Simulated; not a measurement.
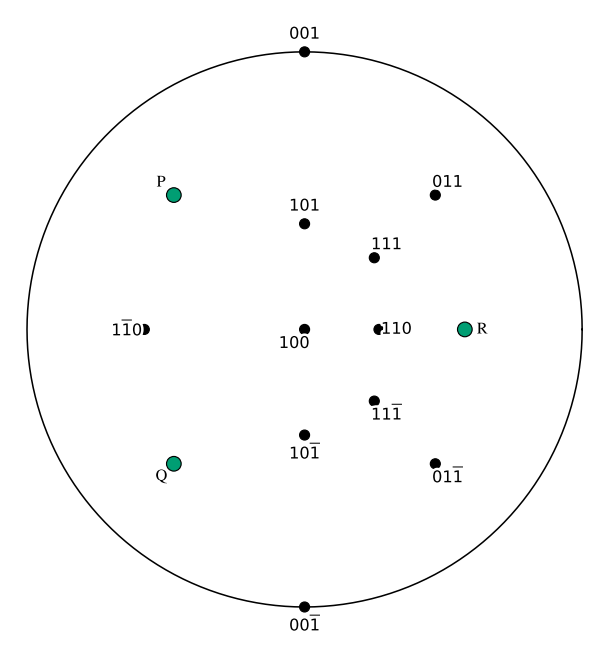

For NbN, the geometry relaxed with the program, DFT, PAW plane waves, pbe: stereographic projection of plane normals (upper hemisphere) centred on (1 0 0). Symmetry computed with spglib at a tolerance of 0.002 Å; standard conventional cell.

a = 2.962 Å, b = 2.962 Å, c = 2.882 Å, α = 90.00°, β = 90.00°, γ = 120.00°.

Index the poles marked P, Q, R.

Answer. P is (1 −1 1), in four indices (1 −1 0 1), 68.1° from the centre; Q is (1 −1 −1), in four indices (1 −1 0 −1), 68.1° from the centre; R is (0 1 0), in four indices (0 1 −1 0), 60.0° from the centre.

What is the angle between the normals of (1 0 0) and (1 0 −1), and what are their d_hkl = 1/|g|?

Answer. 41.7°; d = 2.565 Å and 1.916 Å.

Timing: the run behind this (2 atoms in its input) took 17 s of wall time on 2 threads of Arm Neoverse V2. The host was shared, so the time is rough. The program was a development build.
